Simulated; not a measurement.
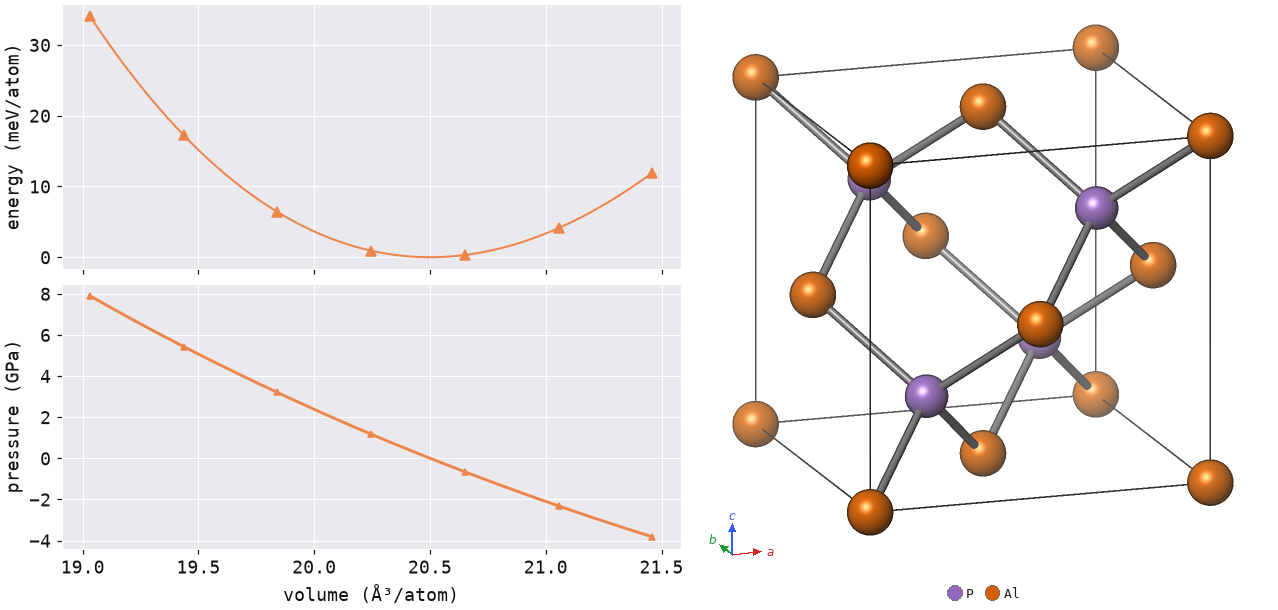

The plot gives the computed energy and pressure against volume for AlP, space group F-43m (No. 216). The conventional cell is drawn beside the plot.

Cell as given: a = 3.854 Å, b = 3.854 Å, c = 3.854 Å, α = 60.00°, β = 60.00°, γ = 60.00°; 2 atoms.

Method: plane-wave DFT, no spin polarisation; energies at scaled volumes of the given cell, shape and fractions fixed, counted from the fit's minimum, third-order Birch-Murnaghan fit. Level: PBE0.

k mesh 6×6×6; occupations Fermi–Dirac; smearing width 0.05 eV; potentials built-in PAW; wave cutoff 420 eV; density cutoff 1680 eV.

What equilibrium volume and bulk modulus follow from the curve?

Answer. A third-order Birch–Murnaghan fit gives V0 = 20.50 Å³/atom, B0 = 91.6 GPa and B′ = 4.0.

What does the pressure do across the range?

Answer. It falls from 7.90 GPa at volume 19.03 Å³/atom to −3.82 GPa at 21.46 Å³/atom, and changes sign near 20.50 Å³/atom.

The computed values:

| volume (Å³/atom) | energy (meV/atom) | pressure (GPa) |
| --- | --- | --- |
| 19.03 | 34.05 | 7.90 |
| 19.44 | 17.26 | 5.43 |
| 19.84 | 6.40 | 3.20 |
| 20.25 | 0.92 | 1.17 |
| 20.65 | 0.32 | −0.66 |
| 21.06 | 4.11 | −2.32 |
| 21.46 | 11.91 | −3.82 |

Cost: the PBE0 equation of state behind this (2 atoms in its input) took 81 s of wall time on 2 threads of AMD EPYC 7R13 (Zen 3). The host was shared with other jobs. The program was a development build.
